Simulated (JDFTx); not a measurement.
## Run report: Ni, phonon bands calculation

Ni (Fm-3m, 1 atom in the cell), computed with Kohn-Sham DFT of a periodic cell, PBEsol, PseudoDojo-SR-PBEsol-0.4.1-standard, spin-polarised (JDFTx 1.7.0 (patched build)).

The structure derives from a Materials Project entry.

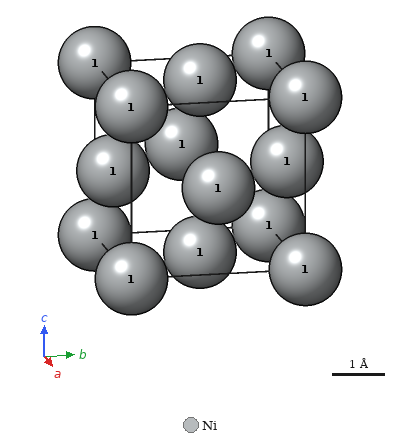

*The structure as given in the input (spheres-only view of the cell 4 times as large as that of the calculation, set on its symmetry axes, seen slightly off an axis; atoms are numbered from 1 in the order of the input).*

Results in brief:

| quantity | value |
| --- | --- |
| outcome | converged |
| space group (tolerance 0.01 Å) | Fm-3m (225) |
| hardware | 1 thread of Intel Xeon @ 2.50GHz (Skylake/Cascade Lake), 16 GiB of memory available, shared host |
| wall time | 27 min |
| peak memory | 0.7 GiB |

Notes:

Points of doubt noted for this run: coarse mesh; small supercell.

The input:
```
lattice \
    0.0000000000     3.2835369649     3.2835369649 \
    3.2835369649     0.0000000000     3.2835369649 \
    3.2835369649     3.2835369649     0.0000000000
coords-type Lattice
ion Ni     0.0000000000     0.0000000000     0.0000000000 1

ion-species pseudo/Ni.upf
elec-cutoff 49
elec-ex-corr gga-PBEsol
kpoint-folding 8 8 8
elec-smearing Fermi 0.0018374661
elec-n-bands 15
spintype z-spin
initial-magnetic-moments Ni 1
elec-initial-magnetization 1 no
electronic-SCF nIterations 100 energyDiffThreshold 1e-09
electronic-minimize nIterations 30 energyDiffThreshold 1e-7
forces-output-coords Cartesian

dump-name phonon.$VAR
initial-state run.$VAR
dump-only
phonon supercell 2 2 2 dr 0.1 saveHsub no T 298
```

Command:
```bash
phonon -c 1 -i phonon.in -o phonon.out
```

Log:
```
*************** JDFTx 1.7.0 (patched build) ***************

Input parsed successfully to the following command list (including defaults):
[... the input with its defaults ...]

---------- Setting up symmetries ----------

Found 48 point-group symmetries of the bravais lattice
Found 48 space-group symmetries with basis
Applied RMS atom displacement 0 bohrs to make symmetries exact.

---------- Initializing the Grid ----------
R =
[            0      3.28354      3.28354  ]
[      3.28354            0      3.28354  ]
[      3.28354      3.28354            0  ]
unit cell volume = 70.8037
G =
[  -0.956771   0.956771   0.956771  ]
[   0.956771  -0.956771   0.956771  ]
[   0.956771   0.956771  -0.956771  ]
Minimum fftbox size, Smin = [  32  32  32  ]
Chosen fftbox size, S = [  32  32  32  ]

---------- Exchange Correlation functional ----------
Initalized PBEsol GGA exchange.
Initalized PBEsol GGA correlation.

---------- Setting up pseudopotentials ----------
Width of ionic core gaussian charges (only for fluid interactions / plotting) set to 0

Reading pseudopotential file 'pseudo/Ni.upf':
  'Ni' pseudopotential, 'PBESOL' functional
  Generated using ONCVPSP code by D. R. Hamann
  18 valence electrons, 4 orbitals, 6 projectors, 1001 radial grid points, with lMax = 2
    3S    l: 0   occupation:  2.0   eigenvalue: -4.070998
    3P    l: 1   occupation:  6.0   eigenvalue: -2.618562
    3D    l: 2   occupation:  8.0   eigenvalue: -0.327098
    4S    l: 0   occupation:  2.0   eigenvalue: -0.208097
  Core radius for overlap checks: 1.60 bohrs.

Initialized 1 species with 1 total atoms.

Folded 1 k-points by 8x8x8 to 512 k-points.

---------- Setting up k-points, bands, fillings ----------
Reduced to 29 k-points under symmetry.
Computing the number of bands and number of electrons
Reading initial fillings from 'run.fillings'.
nElectrons:  18.000000   nBands: 15   nStates: 58

----- Setting up reduced wavefunction bases (one per k-point) -----
average nbasis = 1160.131 , ideal nbasis = 1159.962

---------- Setting up ewald sum ----------
Optimum gaussian width for ewald sums = 1.673956 bohr.
Real space sum over 2197 unit cells with max indices [  6  6  6  ]
Reciprocal space sum over 2197 terms with max indices [  6  6  6  ]

---------- Allocating electronic variables ----------
Reading eigenvalues from 'run.eigenvals'.
Initializing wave functions:  reading from 'run.wfns'

----- Initializing Supercell corresponding to k-point mesh -----
Lattice vector linear combinations in supercell:
[   8   0   0  ]
[   0   8   0  ]
[   0   0   8  ]
Supercell lattice vectors:
[  0  26.2683  26.2683  ]
[  26.2683  0  26.2683  ]
[  26.2683  26.2683  0  ]

----------- Energy evaluation at fixed state -------------
# Energy components:
   Eewald =     -113.1017655574127048
       EH =       45.6453513757630631
     Eloc =     -131.2788996827650578
      Enl =      -26.5275104698035200
      Exc =      -21.2302693576707959
 Exc_core =        3.5694264902948625
       KE =       78.8425756706563021
-------------------------------------
     Etot =     -164.0810915309378970
       TS =        0.0005294774612750
-------------------------------------
        F =     -164.0816210083991677

Fcut=1e-08 reduced nBands from 15 to 10 per unit cell.

------- Configuring supercell and perturbation modes -------

---------- Setting up symmetries ----------

Found 48 point-group symmetries of the bravais lattice
Found 48 space-group symmetries with basis (with translations restricted to unit cells)
Applied RMS atom displacement 0 bohrs to make symmetries exact.

Finding maximally-symmetric orthogonal basis for displacements:
 [ +0.000000 +0.000000 +1.000000 ] |Stabilizer|: 8
 [ +0.000000 +1.000000 +0.000000 ] |Stabilizer|: 8
 [ -1.000000 +0.000000 +0.000000 ] |Stabilizer|: 8

6 signed perturbations of the unit cell reduced to 1 under symmetries:
Ni 0  [ +0.000000 +0.000000 +1.000000 ] 3.000000

Calculating unitary rotations of unit cell states under symmetries:
	Spin +1: Matrix elements valid for E < +1.726284 (Emax = +1.999385) due to incomplete degenerate subspaces.
	Spin -1: Matrix elements valid for E < +1.730348 (Emax = +1.999385) due to incomplete degenerate subspaces.
	RMS unitarity error in valid subspaces: 4.275243e-06

########### Perturbed supercell calculation 1 of 1 #############

---------- Setting up symmetries ----------

Found 48 point-group symmetries of the bravais lattice
Found 8 space-group symmetries with basis
Applied RMS atom displacement 0 bohrs to make symmetries exact.

---------- Initializing the Grid ----------
R =
[            0      6.56707      6.56707  ]
[      6.56707            0      6.56707  ]
[      6.56707      6.56707            0  ]
unit cell volume = 566.429
G =
[  -0.478385   0.478385   0.478385  ]
[   0.478385  -0.478385   0.478385  ]
[   0.478385   0.478385  -0.478385  ]
Minimum fftbox size, Smin = [  60  60  60  ]
Chosen fftbox size, S = [  64  64  64  ]

---------- Exchange Correlation functional ----------
Initalized PBEsol GGA exchange.
Initalized PBEsol GGA correlation.

---------- Setting up pseudopotentials ----------
Width of ionic core gaussian charges (only for fluid interactions / plotting) set to 0

Reading pseudopotential file 'pseudo/Ni.upf':
  'Ni' pseudopotential, 'PBESOL' functional
  Generated using ONCVPSP code by D. R. Hamann
  18 valence electrons, 4 orbitals, 6 projectors, 1001 radial grid points, with lMax = 2
    3S    l: 0   occupation:  2.0   eigenvalue: -4.070998
    3P    l: 1   occupation:  6.0   eigenvalue: -2.618562
    3D    l: 2   occupation:  8.0   eigenvalue: -0.327098
    4S    l: 0   occupation:  2.0   eigenvalue: -0.208097
  Core radius for overlap checks: 1.60 bohrs.

Initialized 1 species with 8 total atoms.

Folded 1 k-points by 4x4x4 to 64 k-points.

---------- Setting up k-points, bands, fillings ----------
Adding inversion symmetry to k-mesh for non-inversion-symmetric unit cell.
Reduced to 13 k-points under symmetry.
Computing the number of bands and number of electrons
Calculating initial fillings.
nElectrons: 144.000000   nBands: 80   nStates: 26

----- Setting up reduced wavefunction bases (one per k-point) -----
average nbasis = 9281.047 , ideal nbasis = 9279.698

---------- Setting up ewald sum ----------
Optimum gaussian width for ewald sums = 2.367332 bohr.
Real space sum over 729 unit cells with max indices [  4  4  4  ]
Reciprocal space sum over 3375 terms with max indices [  7  7  7  ]

---------- Allocating electronic variables ----------
Skipped wave function initialization.

-------- Electronic minimization -----------
Will mix electronic density at each iteration.
	FillingsUpdate:  mu: +0.705961128  nElectrons: 144.000000  magneticMoment: [ Abs: 6.24149  Tot: +5.59351 ]
SCF: Cycle:  0   F: -1311.613272643021674   dF: -1.291e+00   |Residual|: 1.279e+00   |deigs|: 5.158e-02
	FillingsUpdate:  mu: +0.706064668  nElectrons: 144.000000  magneticMoment: [ Abs: 6.20495  Tot: +5.59273 ]
SCF: Cycle:  1   F: -1311.911626333968115   dF: -2.984e-01   |Residual|: 7.375e-01   |deigs|: 2.517e-02
	FillingsUpdate:  mu: +0.732126825  nElectrons: 144.000000  magneticMoment: [ Abs: 6.30767  Tot: +5.57262 ]
SCF: Cycle:  2   F: -1308.832880801149258   dF: +3.079e+00   |Residual|: 1.472e+00   |deigs|: 6.260e-02
	FillingsUpdate:  mu: +0.720957158  nElectrons: 144.000000  magneticMoment: [ Abs: 5.49288  Tot: +5.13602 ]
SCF: Cycle:  3   F: -1310.831967135087780   dF: -1.999e+00   |Residual|: 1.091e+00   |deigs|: 4.461e-02
	FillingsUpdate:  mu: +0.705790922  nElectrons: 144.000000  magneticMoment: [ Abs: 5.28898  Tot: +5.00808 ]
SCF: Cycle:  4   F: -1312.195972480930550   dF: -1.364e+00   |Residual|: 5.655e-01   |deigs|: 3.586e-02
	FillingsUpdate:  mu: +0.708754871  nElectrons: 144.000000  magneticMoment: [ Abs: 5.97789  Tot: +5.45661 ]
SCF: Cycle:  5   F: -1312.475488885621644   dF: -2.795e-01   |Residual|: 3.414e-01   |deigs|: 9.044e-03
	FillingsUpdate:  mu: +0.708676863  nElectrons: 144.000000  magneticMoment: [ Abs: 6.14499  Tot: +5.55120 ]
SCF: Cycle:  6   F: -1312.566059301369251   dF: -9.057e-02   |Residual|: 2.430e-01   |deigs|: 5.256e-03
	FillingsUpdate:  mu: +0.708188476  nElectrons: 144.000000  magneticMoment: [ Abs: 6.25121  Tot: +5.60750 ]
SCF: Cycle:  7   F: -1312.641362204602956   dF: -7.530e-02   |Residual|: 8.905e-02   |deigs|: 3.878e-03
	FillingsUpdate:  mu: +0.707913825  nElectrons: 144.000000  magneticMoment: [ Abs: 6.15866  Tot: +5.55211 ]
SCF: Cycle:  8   F: -1312.647460418862011   dF: -6.098e-03   |Residual|: 6.646e-02   |deigs|: 1.264e-03
	FillingsUpdate:  mu: +0.707845395  nElectrons: 144.000000  magneticMoment: [ Abs: 6.26627  Tot: +5.60198 ]
SCF: Cycle:  9   F: -1312.650016831469429   dF: -2.556e-03   |Residual|: 3.884e-02   |deigs|: 8.674e-04
	FillingsUpdate:  mu: +0.708040489  nElectrons: 144.000000  magneticMoment: [ Abs: 6.25734  Tot: +5.60435 ]
SCF: Cycle: 10   F: -1312.651777421037650   dF: -1.761e-03   |Residual|: 2.340e-02   |deigs|: 3.466e-04
	FillingsUpdate:  mu: +0.708017014  nElectrons: 144.000000  magneticMoment: [ Abs: 6.23796  Tot: +5.59425 ]
SCF: Cycle: 11   F: -1312.652385353452019   dF: -6.079e-04   |Residual|: 7.146e-03   |deigs|: 2.330e-04
	FillingsUpdate:  mu: +0.708019161  nElectrons: 144.000000  magneticMoment: [ Abs: 6.24279  Tot: +5.59556 ]
SCF: Cycle: 12   F: -1312.652425599708977   dF: -4.025e-05   |Residual|: 5.150e-03   |deigs|: 5.584e-05
	FillingsUpdate:  mu: +0.707998496  nElectrons: 144.000000  magneticMoment: [ Abs: 6.23959  Tot: +5.59403 ]
SCF: Cycle: 13   F: -1312.652459575416515   dF: -3.398e-05   |Residual|: 1.597e-03   |deigs|: 2.457e-05
	FillingsUpdate:  mu: +0.707994889  nElectrons: 144.000000  magneticMoment: [ Abs: 6.23981  Tot: +5.59354 ]
SCF: Cycle: 14   F: -1312.652462360631262   dF: -2.785e-06   |Residual|: 8.279e-04   |deigs|: 1.311e-05
	FillingsUpdate:  mu: +0.707999358  nElectrons: 144.000000  magneticMoment: [ Abs: 6.24000  Tot: +5.59347 ]
SCF: Cycle: 15   F: -1312.652463431454862   dF: -1.071e-06   |Residual|: 1.101e-04   |deigs|: 7.191e-06
	FillingsUpdate:  mu: +0.707996597  nElectrons: 144.000000  magneticMoment: [ Abs: 6.24016  Tot: +5.59349 ]
SCF: Cycle: 16   F: -1312.652463518884133   dF: -8.743e-08   |Residual|: 1.239e-04   |deigs|: 3.187e-06
	FillingsUpdate:  mu: +0.707996542  nElectrons: 144.000000  magneticMoment: [ Abs: 6.24024  Tot: +5.59349 ]
SCF: Cycle: 17   F: -1312.652463596904909   dF: -7.802e-08   |Residual|: 8.828e-05   |deigs|: 1.251e-06
	FillingsUpdate:  mu: +0.707995360  nElectrons: 144.000000  magneticMoment: [ Abs: 6.24039  Tot: +5.59349 ]
SCF: Cycle: 18   F: -1312.652463628856594   dF: -3.195e-08   |Residual|: 9.366e-05   |deigs|: 1.676e-06
	FillingsUpdate:  mu: +0.707995814  nElectrons: 144.000000  magneticMoment: [ Abs: 6.24050  Tot: +5.59349 ]
SCF: Cycle: 19   F: -1312.652463657436101   dF: -2.858e-08   |Residual|: 4.064e-05   |deigs|: 1.069e-06
	FillingsUpdate:  mu: +0.707995608  nElectrons: 144.000000  magneticMoment: [ Abs: 6.24058  Tot: +5.59350 ]
SCF: Cycle: 20   F: -1312.652463671246778   dF: -1.381e-08   |Residual|: 3.136e-05   |deigs|: 6.541e-07
	FillingsUpdate:  mu: +0.707995606  nElectrons: 144.000000  magneticMoment: [ Abs: 6.24063  Tot: +5.59350 ]
SCF: Cycle: 21   F: -1312.652463680440860   dF: -9.194e-09   |Residual|: 1.052e-05   |deigs|: 2.805e-07
	FillingsUpdate:  mu: +0.707995642  nElectrons: 144.000000  magneticMoment: [ Abs: 6.24065  Tot: +5.59350 ]
SCF: Cycle: 22   F: -1312.652463685039947   dF: -4.599e-09   |Residual|: 1.234e-05   |deigs|: 1.218e-07
	FillingsUpdate:  mu: +0.707995661  nElectrons: 144.000000  magneticMoment: [ Abs: 6.24066  Tot: +5.59350 ]
SCF: Cycle: 23   F: -1312.652463688404623   dF: -3.365e-09   |Residual|: 1.478e-05   |deigs|: 1.141e-07
	FillingsUpdate:  mu: +0.707995680  nElectrons: 144.000000  magneticMoment: [ Abs: 6.24065  Tot: +5.59350 ]
SCF: Cycle: 24   F: -1312.652463690097420   dF: -1.693e-09   |Residual|: 2.417e-05   |deigs|: 1.080e-07
	FillingsUpdate:  mu: +0.707995650  nElectrons: 144.000000  magneticMoment: [ Abs: 6.24067  Tot: +5.59350 ]
SCF: Cycle: 25   F: -1312.652463691075354   dF: -9.779e-10   |Residual|: 2.536e-05   |deigs|: 1.342e-07
	FillingsUpdate:  mu: +0.707995630  nElectrons: 144.000000  magneticMoment: [ Abs: 6.24070  Tot: +5.59350 ]
SCF: Cycle: 26   F: -1312.652463692416177   dF: -1.341e-09   |Residual|: 1.629e-05   |deigs|: 4.004e-07
	FillingsUpdate:  mu: +0.707995632  nElectrons: 144.000000  magneticMoment: [ Abs: 6.24071  Tot: +5.59350 ]
SCF: Cycle: 27   F: -1312.652463692896617   dF: -4.804e-10   |Residual|: 1.491e-05   |deigs|: 2.411e-07
	FillingsUpdate:  mu: +0.707995635  nElectrons: 144.000000  magneticMoment: [ Abs: 6.24072  Tot: +5.59350 ]
SCF: Cycle: 28   F: -1312.652463693178333   dF: -2.817e-10   |Residual|: 1.341e-05   |deigs|: 1.154e-07
SCF: Converged (|Delta E|<1.000000e-09 for 2 iters).

Setting wave functions to eigenvectors of Hamiltonian
Energy change: 6.30468e-05 / unit cell
RMS force: 0.00249432

Applied translational invariance (net force) relative correction: 0.000692119

Refining force matrix in reciprocal space:
	Corrected hermiticity relative error: 7.12799e-17
	Corrected translational invariance relative error: 1.30551e-16

Finalizing force matrix in real space:
	Corrected gamma-point derivative relative error: 3.53628e-18
	Hermiticity relative error: 1.30603e-18
	Translational invariance relative error: 5.31855e-17

Phonon free energy components (per unit cell) at T = 298 K:
	ZPE:          0.001408
	Evib:         0.003076
	TSvib:        0.003094
	Avib:        -0.000018

Done!
```
